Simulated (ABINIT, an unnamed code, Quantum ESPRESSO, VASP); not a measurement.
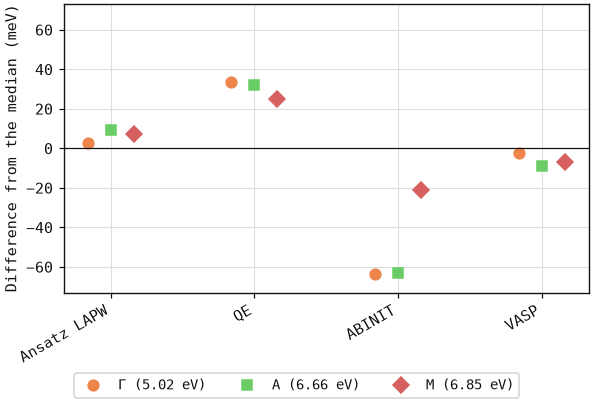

Lowest conduction level at each named k point, counted from the valence-band top at Γ, for rutile-type SiO₂, space group P4_2/mnm (No. 136), 6 atoms in the cell; a = 4.233 Å, c = 2.693 Å (tetragonal axes). Four programs ran LDA (no spin polarisation, no spin-orbit coupling) on the same cell and 6×6×10 k mesh. The plot shows each result less the median of the plane-wave and all-electron runs, which the legend gives. The cell is at −14 GPa in Quantum ESPRESSO.

### How well do the programs agree?

The plane-wave and all-electron programs (Quantum ESPRESSO, ABINIT, unnamed-code LAPW and VASP) agree within 98 meV at these points.

| program | kind | valence electrons | Γ (eV) | A (eV) | M (eV) |
| --- | --- | --- | --- | --- | --- |
| unnamed-code LAPW | all-electron | – | 5.019 | 6.671 | 6.862 |
| Quantum ESPRESSO | plane waves | 32 | 5.050 | 6.694 | 6.880 |
| ABINIT | plane waves | 32 | 4.953 | 6.599 | 6.834 |
| VASP | plane waves | 32 | 5.014 | 6.653 | 6.848 |

Settings. all-electron LAPW, Fermi-Dirac smearing of 0.05 eV (unnamed code). GBRV 1.5 LDA, 612 eV cutoff, Fermi-Dirac smearing of 0.05 eV (Quantum ESPRESSO 7.5). JTH PAW LDA v2.0, 626 eV cutoff, Fermi-Dirac smearing of 0.05 eV (ABINIT 10.8.3 (patched build)). VASP PAW LDA potentials, release 64 (Si, O), 520 eV cutoff, Gaussian smearing of 0.02 eV (VASP 6.6.1).

LDA, GGA and most meta-GGA functionals understate gaps. The usual form of SiO2 is α-quartz.

Cost of the runs:

|  | Quantum ESPRESSO | ABINIT | unnamed code | VASP |
| --- | --- | --- | --- | --- |
| wall time | – | – | 14 s | – |
| run on | – | – | 4 threads | – |
| processor | – | – | AMD EPYC 7R43 (Zen 3) | – |
| launch command | `OMP_NUM_THREADS=1 mpirun -n 2 pw.x -nk 2 -in pw.in > pw.out; OMP_NUM_THREADS=1 mpirun -n 2 pw.x -nk 2 -in bands.in > bands.out` | `abinit run.abi > log 2>&1` | `dft run input.yaml --threads 4 --pin off --max-ram 12288MiB --backend cpu --events-out ev --progress --plain --runs-dir out` | `mpirun -np 2 vasp_std > vasp.out` |

Each run was timed once on a host shared with other jobs, which can slow it. A time includes anything else that the run computed. The unnamed code was a development build.
